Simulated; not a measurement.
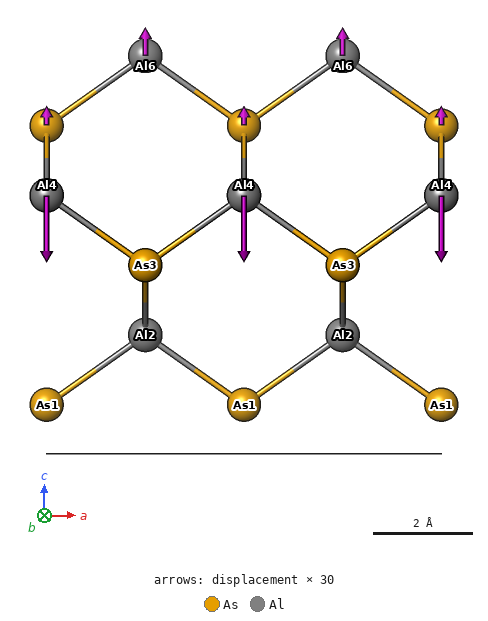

A constrained relaxation of a slab of composition AlAs (cut from the F-43m phase). The starting structure is drawn; purple arrows show the displacements, magnified 30 times.

Style: ball-and-stick. Shown: the 2 × 2 repeat of the cell, outlined in the plane, without the vacuum, along the b axis.

Case: clean slab, lower half held. The slab is the (1 0 0) face of AlAs. 3 atoms are held fixed.

The calculation used an electronic-structure code, DFT PBEsol, scalar-relativistic, plane waves, PAW. Set-up: plane-wave cutoff 420 eV; k-point mesh 7 × 7 × 1; occupations gaussian; smearing width 0.05 eV; no spin polarisation; dipole correction; atoms relaxed in a fixed cell; force threshold 0.03 eV/Å; at most 70 steps.

Q: Atoms of which element are displaced furthest, and by how much?

A: Aluminium: up to 0.046 Å, against 0.014 Å for arsenic.

Q: What did the optimiser do to the structure, and how much energy did it gain?

A: An Al atom moves most: 0.046 Å along the normal (−c). By element the largest moves are Al 0.046 Å, As 0.014 Å. The cell doesn't change. Near-neighbour distances that change, for instance: Al–As 2.457 → 2.492 Å, Al–As 2.457 → 2.431 Å. Bond angles that change, for instance: Al–As–Al 109.5° → 107.2°, As–Al–As 109.5° → 107.2°. After 2 geometry steps the energy has fallen by 14.6 meV per cell of the calculation. Largest force component left free by the constraints: 0.54 eV/Å at the start, 0.013 eV/Å at the end.

A run of the PBEsol relaxation behind this (6 atoms in its input) took 16 s of wall time on 2 threads of Intel Xeon 6975P-C (Granite Rapids), with a peak memory of 0.67 GiB. Launch command: `dft run input.yaml --threads 2 --pin off --max-ram 5120MiB --backend cpu --events-out ev --progress --plain --runs-dir out`. The host was shared, so the time is rough. The program was a development build.
